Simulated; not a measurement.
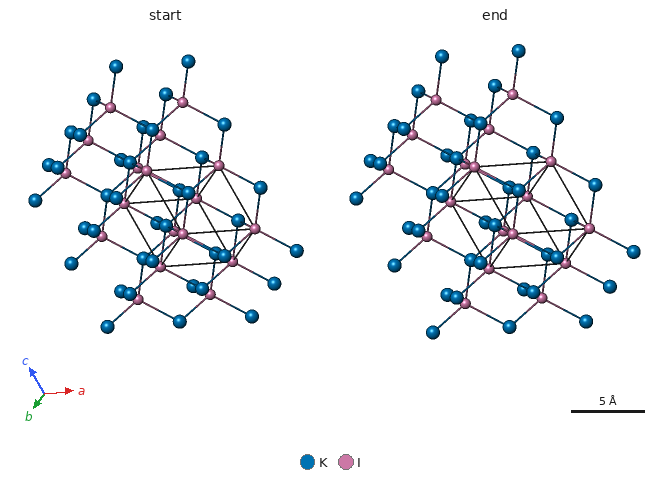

The structure of crystalline KI (a generated structure, set up in I-4m2) before (left) and after (right) a relaxation, at one scale.

Style: ball-and-stick. Shown: the cell of the calculation, repeated 1 × 2 × 2 with one cell outlined, from a free direction.

Case: Ag → K on all its sites, cell and atoms relaxed.

All numbers below come from DFT PBE, scalar-relativistic, plane waves, PAW.

The input:
```yaml
crystal:
  lattice:
    - [-2.6625694861, 2.6625694861, 3.7702335166]
    - [2.6625694861, -2.6625694861, 3.7702335166]
    - [2.6625694861, 2.6625694861, -3.7702335166]
  atoms:
    - { symbol: K, position: [0.25, 0.75, 0.5] }
    - { symbol: I, position: [0.0, 0.0, 0.0] }
basis:
  ecutwfc: 420
kpoints:
  mp_grid: { grid: [6, 6, 6] }
hamiltonian:
  xc: pbe
scf:
  occupations: { method: gaussian, width: 0.02 }
output:
  forces: true
  stress: true
  eigenvalues: true
relax:
  adjacent_minimum: "off"
  f_tol: 0.01
  max_steps: 60
  cell: { stress_tol: 0.1 }
```

Command:
```bash
dft run input.yaml --threads 1 --pin off --max-ram 1331MiB --backend cpu --events-out ev --progress --plain --runs-dir out
```

> What changed between the two?

No atom moves by more than 0.005 Å relative to the cell. Cell: a = b = c 5.329 → 5.653 Å (+6.1 %). Volume +19.4 %. Near-neighbour distances that change, for instance: K1–I2 3.262 → 3.461 Å. The space group, which depends on the tolerance, stays F-43m (No. 216). After 3 accepted moves (4 points after the start) the energy has fallen by 0.104 eV per cell of the calculation. All forces vanish by symmetry, so only the cell relaxes. Pressure: 1.90 GPa at the start and −0.01 GPa at the end. The SCF was repeated once at an unchanged geometry on a basis and grid sized afresh for the cell, which shifted the energy by 0.7 meV per cell of the calculation at most.

The PBE cell relaxation behind this (2 atoms in its input) took 37 s of wall time on one thread (processor not recorded). The program was a development build.
